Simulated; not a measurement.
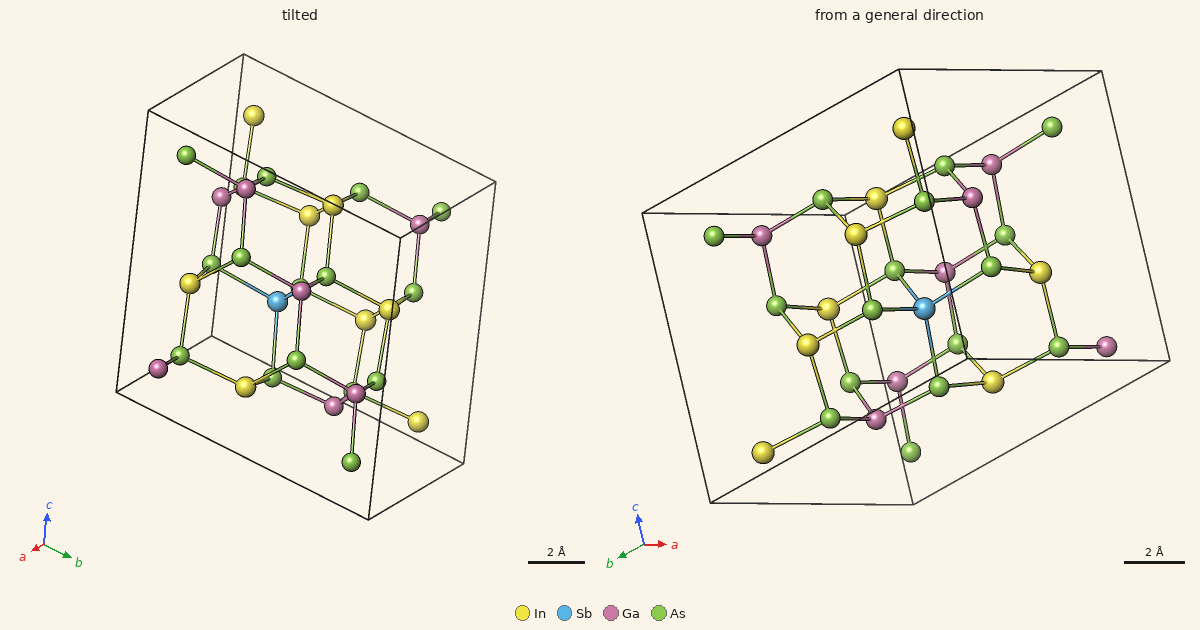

Shown here is a ball-and-stick view of the crystal, taken slightly off an axis and from a general direction. Lines trace the edges of the supercell. The host is InGaAs2, in a cell of 32 sites, and the cell is neutral.

Question: Name the defect and give its surroundings.

Answer: Antimony on a gallium site (a substitutional impurity). It is bonded to four As in a tetrahedral arrangement at about 2.8 Å.

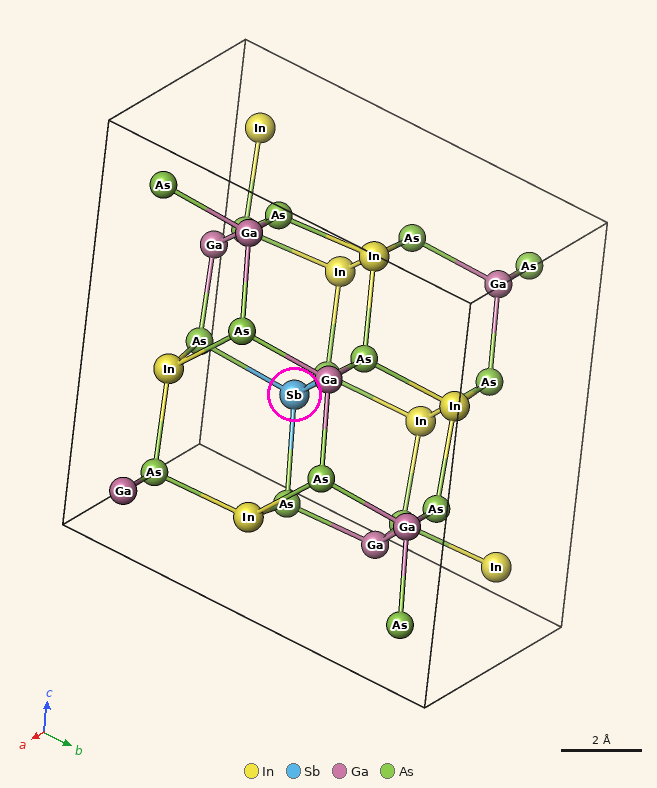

The same cell with a ring at the defect's site.

The atoms were relaxed in the host's cell with DFT PBE, scalar-relativistic, plane waves, PAW.

The PBE relaxation behind this (32 atoms in its input) took 3.9 min (wall time) on 4 threads of AMD EPYC 7B13 (Zen 3), with a peak memory of 4.8 GiB. The machine was shared, so the time is rough. The program was a development build.
